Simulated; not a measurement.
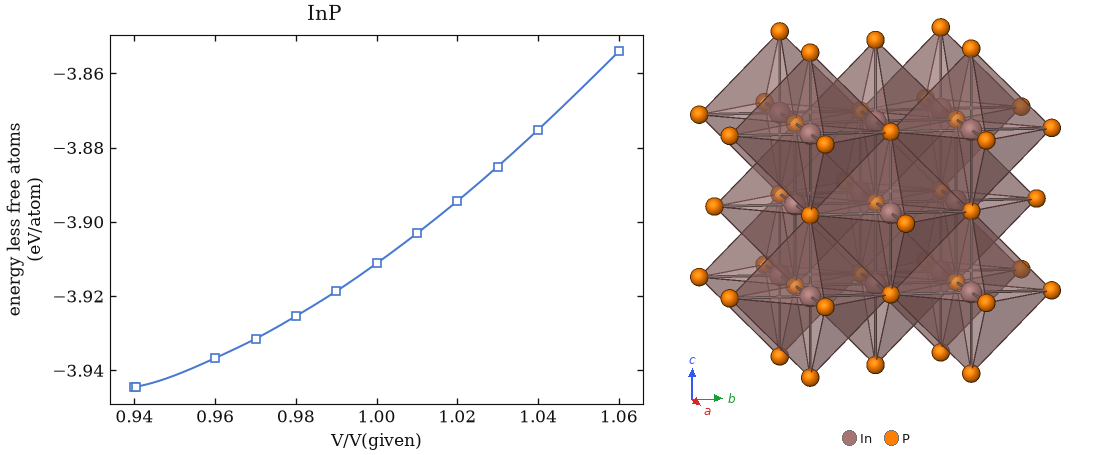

Plotted: energy less free atoms against V/V(given) for InP, space group Fm-3m (No. 225). The conventional cell is drawn beside the plot.

The given structure:
```
CELL_PARAMETERS angstrom
0.00000 2.85500 2.85500
2.85500 0.00000 2.85500
2.85500 2.85500 0.00000
ATOMIC_POSITIONS crystal
In 0.00000 0.00000 0.00000
P 0.50000 0.50000 0.50000
```

Calculation: periodic Kohn-Sham DFT of a crystal at fixed atoms, scaled to the stated factor times the given cell; pressure positive in compression, energy less spherical unpolarised free atoms. Level: PBE.

method all-electron LAPW; relativity scalar; k mesh 11×11×11; occupations Fermi–Dirac; smearing width 0.03 eV; basis error target 0.25 (meV/atom); nucleus Gaussian.

V(given) is 23.27 Å³/atom.

From this curve and the settings, what does the calculation give for the pressure at the same points?

The pressure falls from −2.039 GPa at V/V(given) 0.9400 to −7.600 GPa at 1.0600.

| V/V(given) | pressure (GPa) |
| --- | --- |
| 0.9400 | −2.039 |
| 0.9405 | −2.072 |
| 0.9600 | −3.311 |
| 0.9700 | −3.883 |
| 0.9800 | −4.404 |
| 0.9900 | −4.894 |
| 1.0000 | −5.363 |
| 1.0100 | −5.803 |
| 1.0200 | −6.214 |
| 1.0300 | −6.598 |
| 1.0400 | −6.955 |
| 1.0600 | −7.600 |

Note: the volumes run don't bracket the minimum of the energy, so any equilibrium value is extrapolated.

Cost: 12 timed runs behind this (inputs of 2 atoms) needed 14 to 24 s of wall time each (median 18 s), on one thread of AMD EPYC 7R43 (Zen 3). Launch command: `dft run input.yaml --threads 1 --pin off --max-ram 3072MiB --backend cpu --events-out ev --progress --plain --runs-dir out`. The hosts were shared with other jobs. The program was a development build.
